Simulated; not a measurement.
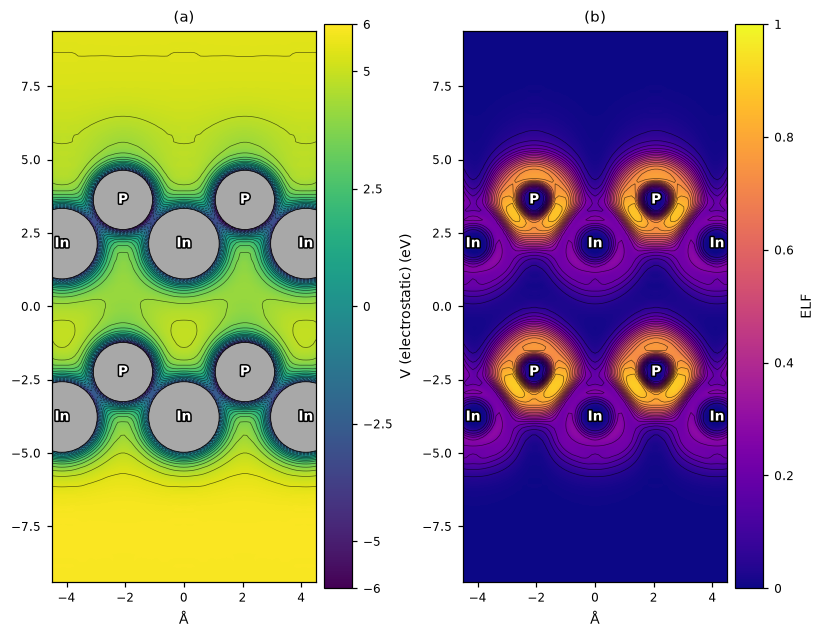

The picture shows: InP (slab). (a) electrostatic potential (local pseudopotential plus Hartree) felt by an electron; (b) electron localisation function on the (100) plane of the calculation cell, a cut from vacuum to vacuum. Grey discs cover the atomic cores in the potential map.

All numbers below come from DFT PBEsol, scalar-relativistic, plane waves, PAW.

Core electrons are frozen (PAW), and the valence fields are smoothed inside the atomic spheres.

```yaml
crystal:
  lattice:
    - [4.15650, 0.00000, 0.00000]
    - [0.00000, 4.15650, 0.00000]
    - [0.00000, 0.00000, 25.28682]
  atoms:
    - { symbol: P, position: [0.00000, 0.50000, 0.29684] }
    - { symbol: In, position: [0.50000, 0.50000, 0.35268] }
    - { symbol: P, position: [0.50000, 0.00000, 0.41328] }
    - { symbol: In, position: [0.00000, 0.00000, 0.46964] }
    - { symbol: P, position: [0.00000, 0.50000, 0.52897] }
    - { symbol: In, position: [0.50000, 0.50000, 0.58633] }
    - { symbol: P, position: [0.50000, 0.00000, 0.64527] }
    - { symbol: In, position: [0.00000, 0.00000, 0.70699] }
```

**What does the map show?**

The section cuts through In and P sites. In–P (2.56 Å): the ELF peaks at about 0.90 in the valence shell of P, 0.9 Å from its nucleus, and is about 0.50 at the midpoint. In–P (2.58 Å): the ELF peaks at about 0.90 in the valence shell of P, 0.8 Å from its nucleus, and is about 0.50 at the midpoint. Outside the cores the potential energy rises away from the atoms and is highest in the vacuum; its zero is arbitrary.

Time and hardware: the PBEsol relaxation behind this (8 atoms in its input) took 3.2 min of wall time on one thread of Intel Xeon Platinum 8488C (Sapphire Rapids), with a peak memory of 0.77 GiB. Launch command: `dft run input.yaml --threads 1 --pin off --max-ram 2560MiB --backend cpu --events-out ev --progress --plain --runs-dir out`. The host was shared, so the time is rough. The program was a development build.
